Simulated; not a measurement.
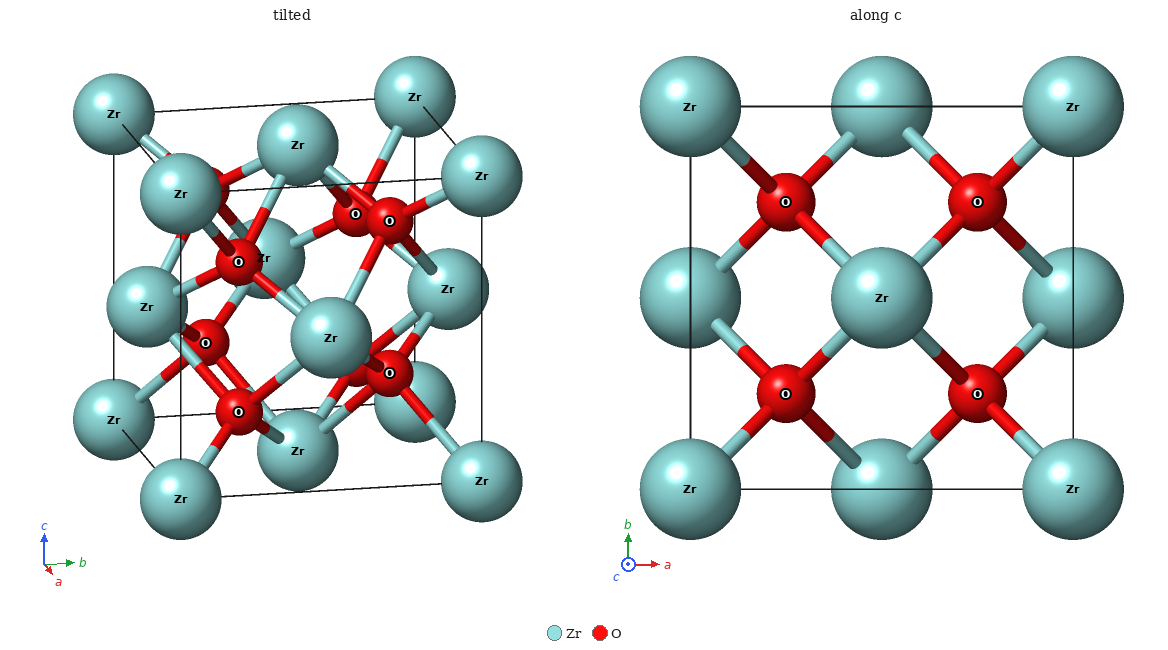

Shown here is a ball-and-stick view of the crystal, taken slightly off an axis and along the c axis. Lines trace the edges of the drawn cell (a repeat of the simulation cell).

ZrO2, a = 5.09 Å, b = 5.09 Å, c = 5.23 Å, α = 90.00°, β = 90.00°, γ = 90.00°.

Level of theory and settings: unnamed code, DFT r2SCAN, scalar-relativistic, plane waves, PAW, plane waves up to 500 eV, k-points about 0.30 Å⁻¹ apart, Gaussian smearing of 0.05 eV, no spin polarisation.

Q: Classify it as metallic or gapped, with the value.

A: An insulator at this level, with a gap of 4.56 eV on the k-mesh (the true edges may lie between mesh points, so the gap can be somewhat smaller).

Q: Would the cell expand or shrink if it could?

A: The computed pressure is -0.5 GPa (stretched: it would shrink). The stress isn't hydrostatic: its largest component is 1.1 GPa in size.

Provenance: a structure as deposited in the Crystallography Open Database. The cell was then strained or its atoms displaced on purpose. It was the input of a calculation with the program.

At this level of theory the run's own cell isn't at rest (force components up to 0.7 eV/Å), so its distances can differ from those at equilibrium, the more so the softer the solid.

The r2SCAN single point behind this (6 atoms in its input) took 9.7 s on 4 threads of Arm Neoverse V1, with a peak memory of 0.48 GiB. The command was `dft run input.yaml --threads 4 --pin off --max-ram 7168MiB --backend cpu --events-out ev --progress --plain --runs-dir out`. The host was shared with other jobs. The program was a development build.
